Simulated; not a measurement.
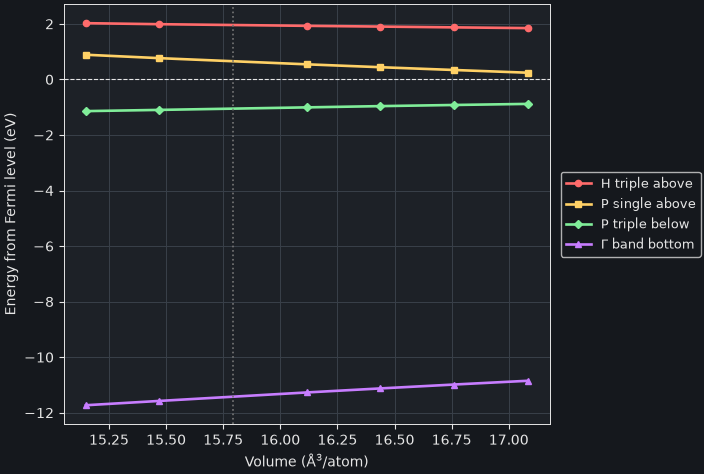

Levels at named k points against volume, from the Fermi level of each run. Each is named by its point, its degeneracy (spin aside) and its side of the Fermi level at the middle volume, where it is the nearest level on that side; the band bottom is the lowest valence level above the core-like shells. One run is left out (dotted line).

System: bcc Al, space group Im-3m, 1 atom in the primitive cell. The cell is scaled at fixed shape and fractional positions; at the middle volume, cubic a = 3.182 Å. Level of theory: PBE, built-in PAW, no spin polarisation, no spin-orbit coupling, 12×12×12 k mesh, 420 eV cutoff, Fermi-Dirac smearing of 0.05 eV.

```csv
volume,H triple above (eV),P single above (eV),P triple below (eV),Γ band bottom (eV)
15.15 Å³/atom,2.03,0.89,−1.14,−11.73
15.47 Å³/atom,1.99,0.77,−1.10,−11.58
16.12 Å³/atom,1.93,0.54,−1.01,−11.27
16.44 Å³/atom,1.90,0.44,−0.96,−11.13
16.76 Å³/atom,1.88,0.34,−0.92,−10.99
17.08 Å³/atom,1.85,0.24,−0.88,−10.85
```

Estimate the levels at 15.79 Å³/atom.

Answer. Fits against the logarithm of the volume give +1.96 eV for H triple above, +0.66 eV for P single above, −1.05 eV for P triple below and −11.42 eV for Γ band bottom. The run gives +1.96, +0.65, −1.05 and −11.42 eV; the largest miss is under 0.01 eV.

How does the occupied bandwidth scale with volume?

Answer. The Fermi level lies 11.73 eV above the band bottom at the smallest volume and 10.85 eV at the largest, a power law of about V^−0.65; free electrons give V^−0.67, and a width of 11.9 eV for 3 electrons an atom at the middle volume, against 11.3 eV here.

This isn't the form of Al at room conditions, which is fcc. The Fermi level is that of this mesh and smearing. The pressure runs from 10 to −1 GPa along the series.

Time and hardware: 7 timed runs behind this (PBE single point) took 0.51 to 0.89 s of wall time each (median 0.68 s), on one thread of Intel Xeon at 2.3 GHz. Launch command: `dft run input.yaml --threads 1 --pin off --max-ram 3584MiB --backend cpu --events-out ev --progress --plain --runs-dir out`. The hosts were shared, so the times are rough. The program was a development build.
